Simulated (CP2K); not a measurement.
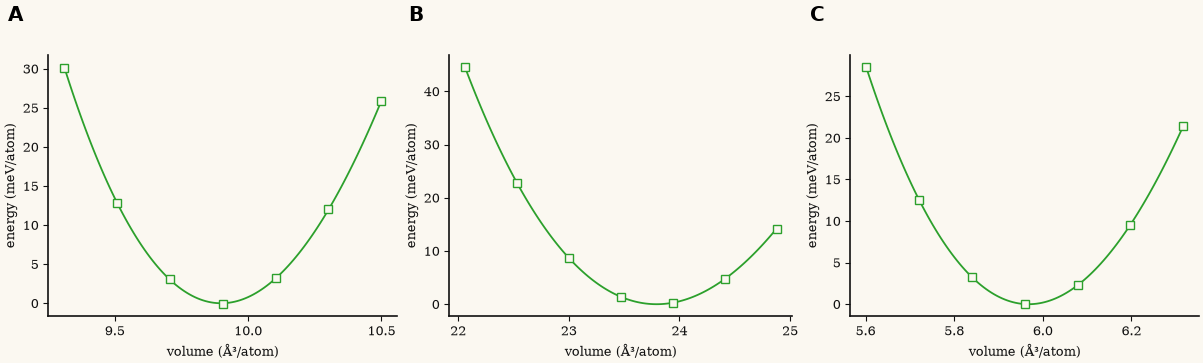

Each panel shows the energy against volume for one of these solids: BN, F-43m (No. 216); HfB₂, P6/mmm (No. 191); TaSe₂, P-3m1 (No. 164).

How it was computed, with CP2K 2026.2: DFT in Gaussian orbitals with a plane-wave density, no spin polarisation; energies at scaled volumes of the given cell, shape and fractions fixed, counted from the fit's minimum, third-order Birch-Murnaghan fit. Level: PBE.

**Match the panels to the solids.**

A is HfB₂ (energy from −0.12 meV/atom to 30.14 meV/atom, V0 9.899 Å³/atom, B0 251 GPa); B is TaSe₂ (energy from 0.27 meV/atom to 44.54 meV/atom, V0 23.79 Å³/atom, B0 99.4 GPa); C is BN (energy from 0.02 meV/atom to 28.50 meV/atom, V0 5.968 Å³/atom, B0 368 GPa).

For HfB₂, limits of the calculation: the atomic fractions, and in a volume scan the shape, are frozen while scaling, which makes layered, chain and framework solids too stiff.

For TaSe₂, limits of the calculation: the atomic fractions, and in a volume scan the shape, are frozen while scaling, which makes layered, chain and framework solids too stiff.

Run times: 3 timed runs behind this (PBE equation of state; inputs of 2 to 3 atoms) took 4.4 to 12 min of wall time each, on one thread of Arm Neoverse V1 or Arm Neoverse V2. The hosts were shared with other jobs, which can slow a run.
